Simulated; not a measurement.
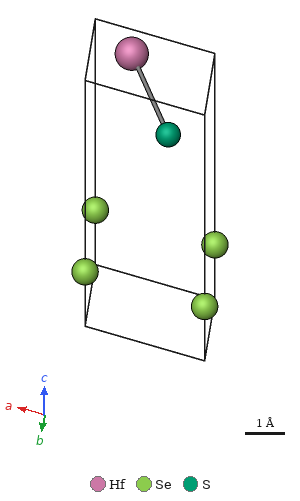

Lattice vibrations of crystalline HfSeS, space group P3m1 (No. 156), at the zone centre. A ball-and-stick model of the cell of the calculation, seen from a free direction.

All numbers below come from an electronic-structure code, DFT PBE, scalar-relativistic, plane waves, PAW. Set-up: plane-wave cutoff 420 eV; k-point mesh 12 × 12 × 4; occupations fixed; no spin polarisation.

Frequencies are those without the non-analytic (LO–TO) term.

List the optical modes.

Answer. The calculation's cell holds 3 atoms, so there are 6 optical modes, in 4 levels. The optical modes span 2E + 2A₁. No level is unstable.

```json
{"level": "1", "symmetry": "E", "frequency (cm⁻¹)": "102", "activity": "infrared- and Raman-active"}
{"level": "2", "symmetry": "A₁", "frequency (cm⁻¹)": "212", "activity": "infrared- and Raman-active"}
{"level": "3", "symmetry": "E", "frequency (cm⁻¹)": "216", "activity": "infrared- and Raman-active"}
{"level": "4", "symmetry": "A₁", "frequency (cm⁻¹)": "293", "activity": "infrared- and Raman-active"}
```

The modes drawn as arrows (one member of each degenerate set):

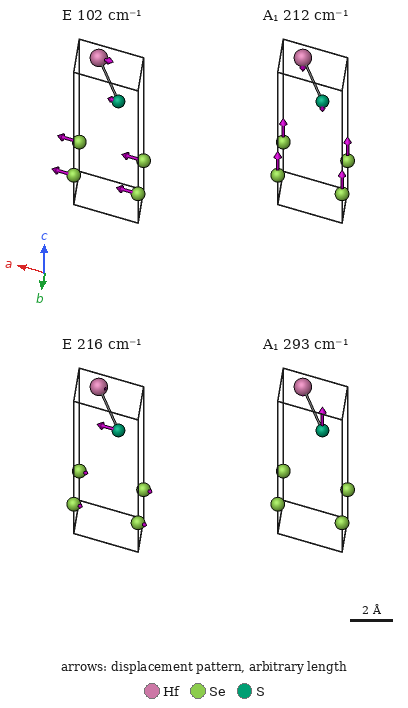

Cost: the PBE phonon run behind this took 8.8 min (wall time) on one thread of Intel Xeon Platinum 8488C (Sapphire Rapids), with a peak memory of 2.2 GiB. The command was `dft run input.yaml --threads 1 --pin off --max-ram 2560MiB --backend cpu --events-out ev --progress --plain --runs-dir out`. The host was shared, and the program was a development build.
